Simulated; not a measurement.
**Run report: CdS, band-structure calculation**

- system: CdS (4 atoms in the cell)
- method: DFT PBE, scalar-relativistic, plane waves, PAW, no spin polarisation

The structure derives from an entry of the Crystallography Open Database. Figures and captions count atoms from 1; the log counts them from 0 in places.

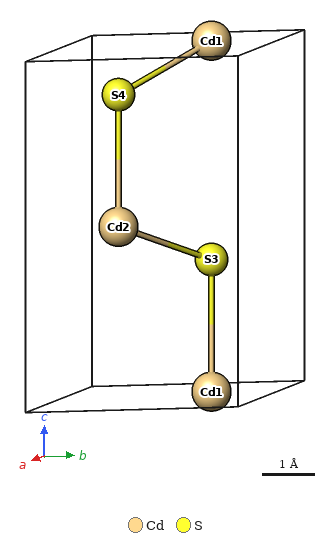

The input geometry (ball-and-stick view of the cell of the calculation, seen slightly off an axis; atoms are numbered from 1 in the order of the input). An atom can appear more than once, as a periodic image. Near neighbours in the periodic cell (some may lie outside the picture): Cd has 4 S at 2.57 Å; S has 4 Cd at 2.57 Å.

Input:
```yaml
crystal:
  lattice:
    - [4.1969590873, 0.0, 0.0]
    - [-2.0984795437, 3.6346731883, 0.0]
    - [0.0, 0.0, 6.8279106676]
  atoms:
    - { symbol: Cd, position: [0.3333333333, 0.6666666667, -0.0008015542] }
    - { symbol: Cd, position: [0.6666666667, 0.3333333333, 0.4991984458] }
    - { symbol: S, position: [0.3333333333, 0.6666666667, 0.3758015542] }
    - { symbol: S, position: [0.6666666667, 0.3333333333, 0.8758015542] }
basis:
  ecutwfc: 420
kpoints:
  mp_grid: { grid: [6, 6, 4] }
  band_path:
    path:
      - [[0.0, 0.0, 0.0], [0.5, 0.0, 0.0], [0.33333333, 0.33333333, 0.0], [0.0, 0.0, 0.0], [0.0, 0.0, 0.5], [0.5, 0.0, 0.5], [0.33333333, 0.33333333, 0.5], [0.0, 0.0, 0.5]]
      - [[0.5, 0.0, 0.5], [0.5, 0.0, 0.0]]
      - [[0.33333333, 0.33333333, 0.5], [0.33333333, 0.33333333, 0.0]]
    npoints: 14
hamiltonian:
  xc: pbe
scf:
  occupations: { method: gaussian, width: 0.02 }
  n_extra_bands: 10
output:
  forces: true
  stress: true
  eigenvalues: true
  populations: true
  dos: { projected: true, de: 0.02, nscf_kmesh: { grid: [9, 9, 6] } }
  bader: true
  write_density: true
  write_potential: true
  elf: true
  volumetric_format: npy
```

Run as:
```bash
dft run input.yaml --threads 1 --pin off --max-ram 2560MiB --backend cpu --events-out ev --progress --plain --runs-dir out
```

What the program printed:
```
scf.n_extra_bands = 10 over 26 filled bands (N_el = 52.0): the run solves 36 bands
Engine: dft, aarch64-unknown-linux-gnu
Pseudopotentials: kind: paw
Pseudopotential: Cd, paw, valence charge 20, recommended cutoff 420 eV (normal), Cd.paw
Pseudopotential: S, paw, valence charge 6, recommended cutoff 420 eV (normal), S.paw
Functional definition: PBE
  parameter kappa = 0.804
  parameter beta = 0.06672455060314922
  exchange = pbe_x(kappa = kappa, mu = beta*pi^2/3)
  correlation = pbe_c(beta = beta)
Crystal: 4 atoms, lattice volume = 104.157 Å³
Basis set: ecut = 420 eV, 1985 PW (Γ), exchange–correlation on 60×60×96 points (8 copies of the dense FFT grid, shifted against one another)
Bands: 36, of which v1, the nominal top of the filled ones, is band 26 counted from 1 (25 counted from 0)
Symmetry: 12 space group operations
Space group: P63mc (ITA 186), of the structure as read, at distance tolerance 4.7e-5 Å
k-points: 21 of 144 (time reversal used)
Non-local potential: Cd, projectors of the file, l = 0: 3, l = 1: 2, l = 2: 2, l = 3: 1
Non-local potential: S, projectors of the file, l = 0: 2, l = 1: 2, l = 2: 2
PAW form: soft (Blöchl's): semilocal exchange-correlation on the pseudo side does not see the compensation charge
PAW one-centre angular grid: Cd, 590 points (default); XC on 64 Gauss nodes
PAW one-centre angular grid: S, 110 points (default); XC on 64 Gauss nodes
Initial density: superposition of atomic densities (neutral atoms: chi_scale 0, normalization atom), corrected by the library's trained network
Initial wavefunctions: pseudopotential atomic-orbital guess
Functional: x = pbe(κ = 0.804, μ = 0.2195149727645171), c = pbe(β = 0.06672455060314922)
SCF iter   1: F=—  HF=-18315.658791 eV  |F-HF|=—  |Δ(HF+E_count)|=         —  Δρ=5.82e-4  dr2=4.68e-4  ethr=1.77e-3  ⟨swp⟩=6.1  Hψ=3165  notcnv=0  defer=1
preconditioner: auto → Resta (q_TF=auto, 2.430 Å⁻¹)  ε∞=3.8  [insulator: Δε(μ)=1.104 eV  Ē_g=12.954 eV  σ=0.020 eV  W_gap=1.00  n_scr=22 (ndim 8)  ℏωp=21.8 eV  f_vac=0.143  D(μ)=0.00/eV (n_scr^D=0)  ε∞_Penn≈3.8]
SCF iter   2: F=—  HF=-18315.660096 eV  |F-HF|=—  |Δ(HF+E_count)|=   1.31e-3  Δρ=3.32e-4  dr2=1.47e-4  ethr=9.01e-7  ⟨swp⟩=2.7  Hψ=1597  notcnv=0  defer=39
SCF iter   3: F=—  HF=-18315.660156 eV  |F-HF|=—  |Δ(HF+E_count)|=   5.99e-5  Δρ=1.06e-4  dr2=8.14e-6  ethr=2.83e-7  ⟨swp⟩=2.0  Hψ=1078  notcnv=0  defer=39
SCF iter   4: F=—  HF=-18315.660214 eV  |F-HF|=—  |Δ(HF+E_count)|=   5.80e-5  Δρ=4.74e-5  dr2=2.02e-6  ethr=1.57e-8  ⟨swp⟩=2.5  Hψ=1073  notcnv=0  defer=39
SCF iter   5: F=—  HF=-18315.660218 eV  |F-HF|=—  |Δ(HF+E_count)|=   4.41e-6  Δρ=1.02e-5  dr2=1.38e-7  ethr=3.89e-9  ⟨swp⟩=2.0  Hψ=1078  notcnv=0  defer=39
SCF iter   6: F=-18315.660219 eV  HF=-18315.660219 eV  |F-HF|=7.37e-9  |Δ(HF+E_count)|=   1.89e-7  Δρ=4.32e-6  dr2=2.75e-8  ethr=1.92e-10  ⟨swp⟩=12.7  Hψ=4765  notcnv=0
SCF 1 converged in 6 iterations: F = -18315.660219 eV  dr2 = 2.75e-8
  greatest PAW one-centre occupation: 1.000 electrons in one spin orbital (limit 2), on the Cd atom at site 1 (counted from 0), in its partial waves of l = 0
NSCF: frozen V_eff on 129 k-points
NSCF: frozen V_eff on 48 k-points
SCF converged after 6 iterations
Free energy (F): -18315.660219 eV
Harris-Foulkes:  -18315.660219 eV  (|F-HF|=7.37e-9)
Internal energy: -18315.660219 eV  (E = F + TS)
E sigma→0 (E₀):  -18315.660219 eV
Fermi energy:    6.799883 eV
--- Per-component energies (eV) ---
  E_band       = -1041.600075
  E_kinetic    = 1221.732007
  E_local      = -8177.820941  (includes V_loc(G=0)·N_el)
  E_nonlocal   = 124.439907
  E_hartree    = 3749.047284
  E_xc         = -546.797541
  E_vxc        = -616.864376  (∫ρ·V_xc dr)
  E_paw        = -9367.868067  (= ΣΔE_a)
  E_vpaw       = -1091.188558  (= ΣTr[D̂ρ^β])
  E_aug_tail   = 0.000030  (compensation charges beyond the density's cutoff)
  E_ewald      = -5318.392899
  E_smearing   = -0.000000  (= −TS)
  E_closure    = -0.000000  (closes the sum)
  Σ components = -18315.660219   (vs F -18315.660219, Δ=0.00e0)
--- Forces (eV/Å), atoms counted from 1 ---
  atom   1  Cd     0.00000000     0.00000000    -0.00022149
  atom   2  Cd     0.00000000    -0.00000000    -0.00022149
  atom   3  S     -0.00000000     0.00000000     0.00021884
  atom   4  S      0.00000000    -0.00000000     0.00021884
  max |Σ_I F_I| component: 5.28e-6 eV/Å
--- Stress (GPa, compression-positive) ---
       -0.004046      -0.000000      -0.000000
       -0.000000      -0.004046       0.000000
        0.000000       0.000000      -0.003730
  P = ⅓ Tr σ = -0.0039 GPa (-0.039 kbar)
--- Band table (eV; the first three rows and the last of 21) ---
  k-point 0: bands = ["-94.9687", "-94.9687", "-56.0408", "-56.0406", "-56.0406", "-56.0405", "-56.0405", "-56.0403", "-5.8396", "-5.4502", "-1.2987", "-1.2930", "-1.2930", "-1.2185", "-1.2185", "-0.9283", "-0.9283", "-0.8486", "-0.8486", "-0.5403", "2.1494", "5.5508", "5.5508", "6.2058", "6.2439", "6.2439", "7.3556", "8.9777", "12.7110", "12.7110", "13.0043", "13.7643", "13.7643", "13.7779", "16.0659", "16.0659"]
  k-point 1: bands = ["-94.9687", "-94.9687", "-56.0408", "-56.0406", "-56.0406", "-56.0405", "-56.0405", "-56.0404", "-5.7812", "-5.5050", "-1.2850", "-1.2850", "-1.2536", "-1.2323", "-1.2323", "-0.9142", "-0.9142", "-0.8578", "-0.8578", "-0.7649", "2.6956", "5.2373", "5.6468", "5.6468", "6.1365", "6.1365", "8.2323", "9.0446", "12.5238", "12.7799", "12.7799", "13.1921", "13.4946", "13.4946", "16.5147", "16.5147"]
  k-point 2: bands = ["-94.9687", "-94.9687", "-56.0406", "-56.0406", "-56.0406", "-56.0406", "-56.0406", "-56.0406", "-5.6414", "-5.6414", "-1.2615", "-1.2615", "-1.2615", "-1.2615", "-1.0837", "-1.0837", "-0.8835", "-0.8835", "-0.8835", "-0.8835", "3.8861", "3.8861", "5.8860", "5.8860", "5.8860", "5.8860", "8.9980", "8.9980", "12.3578", "12.3578", "13.0492", "13.0492", "13.0492", "13.0492", "17.3464", "17.3464"]
  k-point 20: bands = ["-94.9687", "-94.9687", "-56.0409", "-56.0409", "-56.0408", "-56.0408", "-56.0405", "-56.0405", "-5.3598", "-5.3598", "-1.1289", "-1.1289", "-1.1153", "-1.1153", "-0.9198", "-0.9198", "-0.9130", "-0.9130", "-0.4039", "-0.4039", "2.4480", "2.4480", "4.0060", "4.0060", "5.2187", "5.2187", "10.5475", "10.5475", "12.3458", "12.3458", "12.6178", "12.6178", "15.4988", "15.4988", "15.6874", "15.6874"]
--- Löwdin populations: 4 sites ---
  site symbol       q [e]
     0     Cd     18.7375
     1     Cd     18.7375
     2      S      7.0743
     3      S      7.0743
  spilling = 0.007240 (of n_electrons = 52.000000)
--- Bader charges: 4 sites ---
  site symbol  charge [e]  shift [e]
     0     Cd      0.8620     0.0032
     1     Cd      0.8621     0.0032
     2      S     -0.8621     0.0032
     3      S     -0.8620     0.0032
  estimated error of the sums over rays = 2.1e-4 e
```

File bader_charges.tsv:
```
# site	symbol	x_ang	y_ang	z_ang	partial_charge_e	electrons	volume_ang3	relative_density_drop	shared_charge_e	partial_wave_shift_e
# quadrature_error_electrons = 2.1e-4
0	Cd	0.0000	2.4231	-0.0055	0.86204	47.13796	21.91	-	0.86204	0.00317
1	Cd	2.0985	1.2116	3.4085	0.86206	47.13794	21.91	-	0.86206	0.00317
2	S	0.0000	2.4231	2.5659	-0.86206	16.86206	30.16	-	-0.86206	0.00317
3	S	2.0985	1.2116	5.9799	-0.86204	16.86204	30.16	-	-0.86204	0.00317
```

File populations.tsv:
```
# site	symbol	l	j	q
# orbitals = lowdin
# n_electrons = 52.000000
# spilling = 0.007240
0	Cd	0_4S	-	1.997176
0	Cd	0_5S	-	0.760252
0	Cd	1_4P	-	5.999230
0	Cd	2_4D	-	9.980794
1	Cd	0_4S	-	1.997176
1	Cd	0_5S	-	0.760252
1	Cd	1_4P	-	5.999230
1	Cd	2_4D	-	9.980794
2	S	0_3S	-	1.883654
2	S	1_3P	-	5.190649
3	S	0_3S	-	1.883654
3	S	1_3P	-	5.190649
```

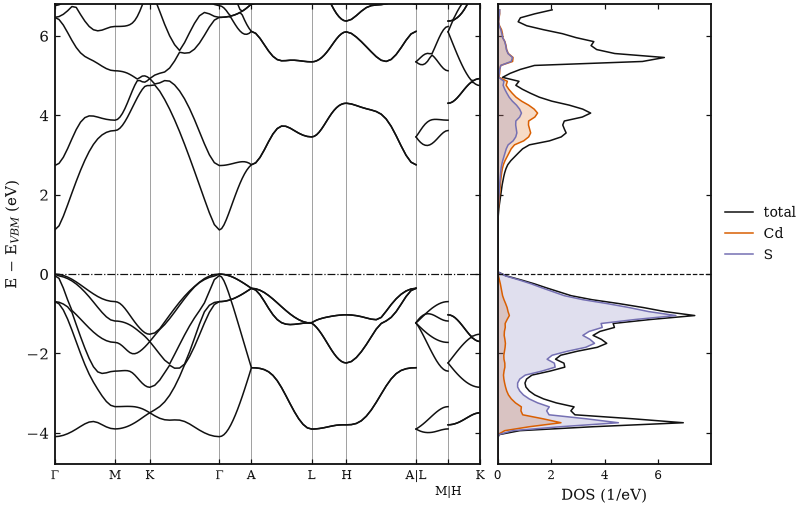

Band structure along Γ–M–K–Γ–A–L–H–A|L–M|H–K and density of states (projected on Löwdin-orthogonalised atomic shells), with energies from the valence-band top. There is a gap of 1.11 eV on this path, direct, at Γ.

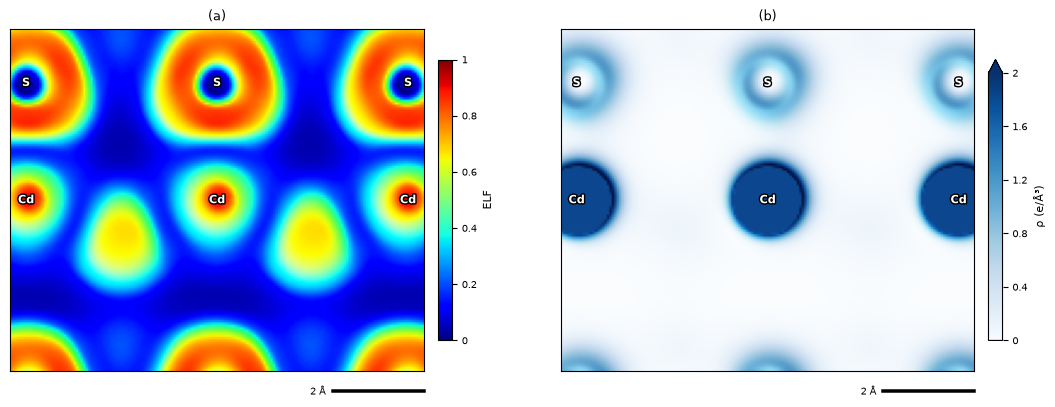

(a) ELF; (b) valence electron density on the (010) plane of the conventional cell. The section cuts through Cd and S sites. Cd–S (2.57 Å): ρ at the midpoint is about 0.39 e/Å³; the ELF is about 0.35 at the midpoint. Away from the nuclei the density in this plane falls to 0.02 e/Å³ at its lowest. The strong features right at Cd lie inside the PAW spheres (semicore, d or f shells) and say nothing about bonding. The plotted fields are those of the smooth pseudo-waves, so they aren't physical inside the PAW spheres.

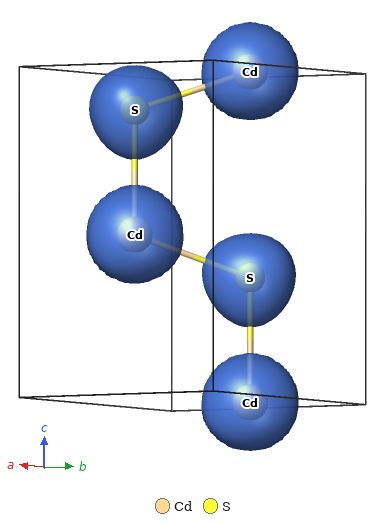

Isosurface of the valence electron density at 0.6 e/Å³ (blue), seen at an oblique angle. Sticks mark near contacts. The outline is the cell set on symmetry axes. At this value the density breaks into separate islands; it holds about 75 % of the electrons treated as valence (semicore included). It is pinched off along the Cd–S (2.57 Å) contacts. On the grid the lowest density along these lines, outside the cores, is 0.39 e/Å³ (Cd–S, 2.57 Å).

Key numbers:

```tsv
quantity	value
outcome	converged
space group (tolerance 0.01 Å)	P6₃mc (186)
electrons treated	52
free energy	−18315.6602 eV
Fermi energy	6.800 eV
gap on the k-point mesh	1.11 eV
gap on the band path	1.11 eV
pressure	0.00 GPa
largest force (length of the vector)	under 0.001 eV/Å
hardware	1 thread of Arm Neoverse V2, 24 GiB of memory available, shared host
wall time	61 s
peak memory	0.49 GiB
```
